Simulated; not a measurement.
# Calculations on NaScSe$_{2}$

**1. Relaxation**

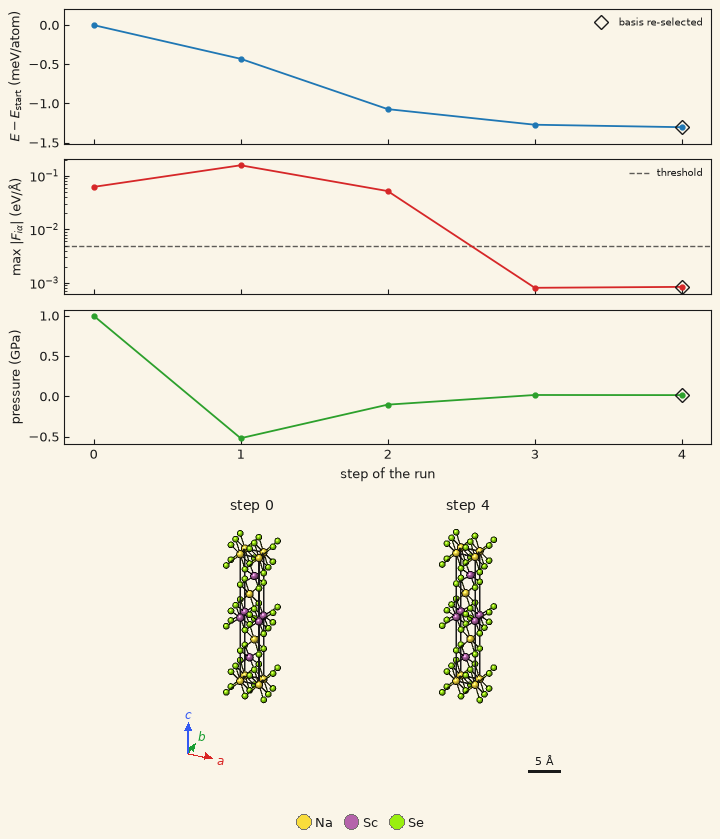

First and last geometry of a relaxation of solid NaScSe2 (set up in R-3m), with the history of the run. Style: ball-and-stick. Shown: the conventional cell (3 times the calculation's cell), slightly off an axis. Lengths and directions refer to the drawn axes.

Level of theory: DFT PBE, scalar-relativistic, plane waves, PAW. (plane-wave cutoff 420 eV; k-point mesh 9 × 9 × 9; occupations gaussian; smearing width 0.02 eV; no spin polarisation; cell and atoms relaxed; force threshold 0.005 eV/Å; at most 80 steps)

Question: What do the curves and the structures tell?

Answer: It converged. Over 3 accepted moves (4 points after the start) the energy falls by 1.3 meV per atom. Largest force component: 0.062 eV/Å at the start, 0.00084 eV/Å at the end. The pressure goes from 1.00 to 0.02 GPa. At 1 point the geometry stayed and the basis and grid were re-selected for the new cell (energy shift of less than 0.05 meV per atom at most each time). The largest moves relative to the cell, 0.006 Å, are those of Se atoms. Na and Sc stay in place. The volume changes by +1.9 %, with a = b 3.919 → 3.940 Å (+0.5 %), c 20.708 → 20.888 Å (+0.9 %). Near-neighbour distances that change, for instance: Na–Se 2.981 → 3.005 Å, Sc–Se 2.720 → 2.734 Å. The space group stays R-3m (No. 166).

**2. Relaxation**

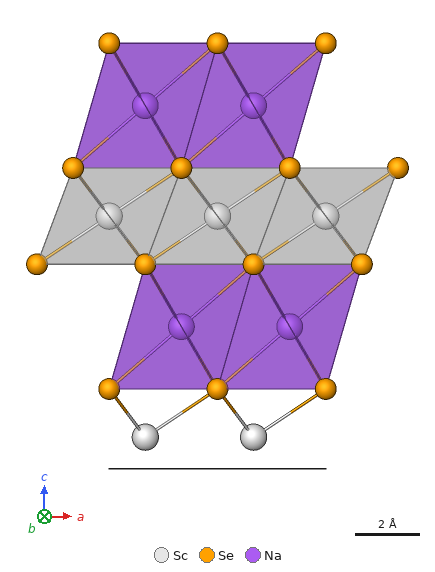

A slab of composition NaScSe2 (cut from the R-3m phase), before the relaxation. Style: polyhedral. Shown: the 2 × 2 repeat of the cell, outlined in the plane, without the vacuum, along the b axis.

Case: (0 0 1) slab, atoms relaxed. The slab is the (0 0 1) face of NaScSe2.

Level of theory: DFT PBE, scalar-relativistic, plane waves, PAW.

Input file:
```yaml
crystal:
  lattice:
    - [3.9397089951, 0.0, 0.0]
    - [-1.9698544976, 3.4118880733, 0.0]
    - [0.0, 0.0, 27.4081353484]
  atoms:
    - { symbol: Sc, position: [0.3333333333, 0.6666666667, 0.2736413807] }
    - { symbol: Se, position: [0.0, 0.0, 0.3290019685] }
    - { symbol: Na, position: [0.6666666667, 0.3333333333, 0.4006608373] }
    - { symbol: Se, position: [0.3333333333, 0.6666666667, 0.4723197061] }
    - { symbol: Sc, position: [0.0, 0.0, 0.5276802939] }
    - { symbol: Se, position: [0.6666666667, 0.3333333333, 0.5830408817] }
    - { symbol: Na, position: [0.3333333333, 0.6666666667, 0.6546997505] }
    - { symbol: Se, position: [0.0, 0.0, 0.7263586193] }
basis:
  ecutwfc: 420
kpoints:
  mp_grid: { grid: [9, 9, 1] }
hamiltonian:
  xc: pbe
scf:
  occupations: { method: gaussian, width: 0.05 }
output:
  forces: true
  eigenvalues: true
relax:
  adjacent_minimum: "off"
  f_tol: 0.02
  max_steps: 60
efield:
  axis: 3
  dipole_correction: true
```

**Where does the relaxation end?**

The largest move relative to the layer's centre is that of Se2, 0.18 Å along the normal (−c). Largest moves by element: Se 0.18 Å, Na 0.13 Å, Sc 0.09 Å. The cell doesn't change. Near-neighbour distances that change, for instance: Se2–Na3 3.005 → 3.191 Å, Se6–Na7 3.005 → 3.168 Å, Sc1–Se2 2.734 → 2.595 Å, Na3–Se4 3.005 → 2.879 Å. Among the angles between lasting bonds that change: Sc1–Se2–Na3 172.9° → 164.2°, Se2–Na3–Se4 180.0° → 173.3°, Sc1–Se2–Sc1 92.2° → 98.8°. The energy falls by 0.189 eV per cell of the calculation in 4 geometry steps. The largest force component goes from 0.89 to 0.019 eV/Å. The run took roughly 3 core-minutes on a shared host.

History of the run:

```tsv
step	E − E(0), meV/atom	largest force component, eV/Å
0	0.00	0.8872
1	-20.06	0.2727
2	-22.03	0.4161
3	-23.53	0.0498
4	-23.60	0.0189
```

After the run, drawn alike:

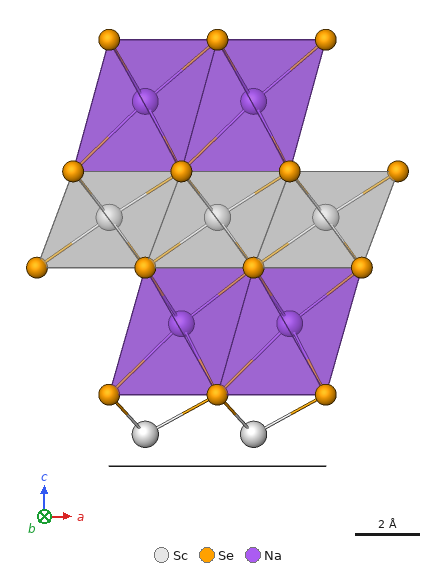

**3. A change**

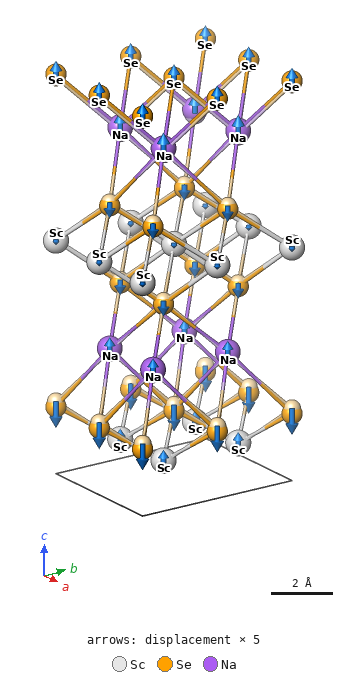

A (0 0 1) slab of NaScSe2 as cut from the relaxed bulk, drawn pale, and a changed version of it, drawn solid. The blue arrows show how the atoms are displaced, magnified 5 times. Style: ball-and-stick. Shown: the 2 × 2 repeat of the cell, outlined in the plane, without the vacuum, slightly off an axis.

These are results of DFT PBE, scalar-relativistic, plane waves, PAW, not measurements. (plane-wave cutoff 420 eV; occupations gaussian; no spin polarisation) The k-mesh is chosen for each cell (9×9×9, 9×9×1). Smearing widths differ between the runs.

Q: What was done to the structure, and with what result?

A: The atoms of the slab are relaxed at the bulk's in-plane cell. The surface energy (mean of the two faces) falls from 3.16 to 3.04 J/m². The top spacing, between the Se and Na planes, goes from 1.96 to 1.94 Å (−1.1 %), the bottom one (Sc to Se) from 1.52 to 1.25 Å (−17.7 %). The cell stays as it was. The atom that moves furthest relative to the layer's centre is a Se atom (0.18 Å along the normal (−c)). Largest moves by element: Se 0.18 Å, Na 0.13 Å, Sc 0.09 Å. Near-neighbour distances before and after: Na–Se 3.005 → 2.879 to 3.191 Å, Sc–Se 2.734 → 2.595 to 2.772 Å.
